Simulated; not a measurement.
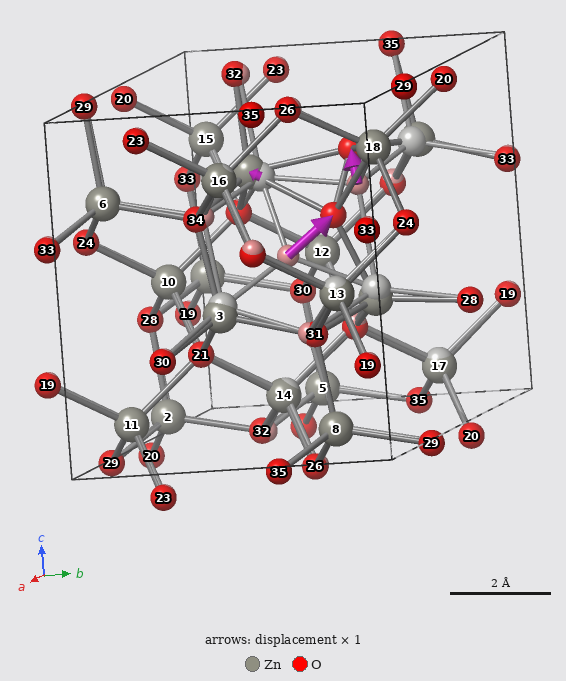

This is a relaxation of a defect cell of composition Zn$_{18}$O$_{19}$. The starting structure is drawn faded, the final one solid; purple arrows show the displacements, at their true length.

The picture is a ball-and-stick view of the cell of the calculation, reduced to other axes (origin shifted), seen slightly off an axis. Lengths and directions refer to the drawn axes.

Case: O interstitial, charge +0, atoms relaxed at the host's cell.

Computed with an electronic-structure code, DFT PBE, scalar-relativistic, plane waves, PAW. Settings: plane-wave cutoff 420 eV; k-point mesh 2 × 2 × 2; occupations gaussian; smearing width 0.01 eV; mesh shifted by (0.5, 0.5, 0.5); no spin polarisation; atoms relaxed in a fixed cell; force threshold 0.025 eV/Å; at most 45 steps.

Describe the change and its energy.

The largest move is that of an O atom, 1.23 Å roughly along [−1 1 1]. By element the largest moves are O 1.23 Å, Zn 0.26 Å. The cell doesn't change. Among the contacts that change: O–Zn 1.774 → 3.084 Å, O–Zn 3.132 → 2.151 Å, O–Zn 2.148 → 3.060 Å, O–O 2.049 → 1.530 Å. New near contacts form, among them: O–Zn (3.13 → 2.15 Å). Near contacts open, among them: O–Zn (1.77 → 3.08 Å), O–Zn (2.15 → 3.06 Å). Among the angles between lasting bonds that change: O–Zn–O 159.0° → 112.4°, O–Zn–O 154.2° → 121.6°, O–Zn–O 109.7° → 82.6°. Over 11 geometry steps the energy falls by 3.541 eV per cell of the calculation. Largest force component: 4.3 eV/Å at the start, 0.015 eV/Å at the end. The run took 2.5 min on 4 threads of Intel(R) Xeon(R) 6975P-C (Granite Rapids), with other jobs on the host, peak memory 1.9 GiB.

Limits of the set-up: the periodic images lie only 7.8 Å apart, so the values are limited by the cell's size.
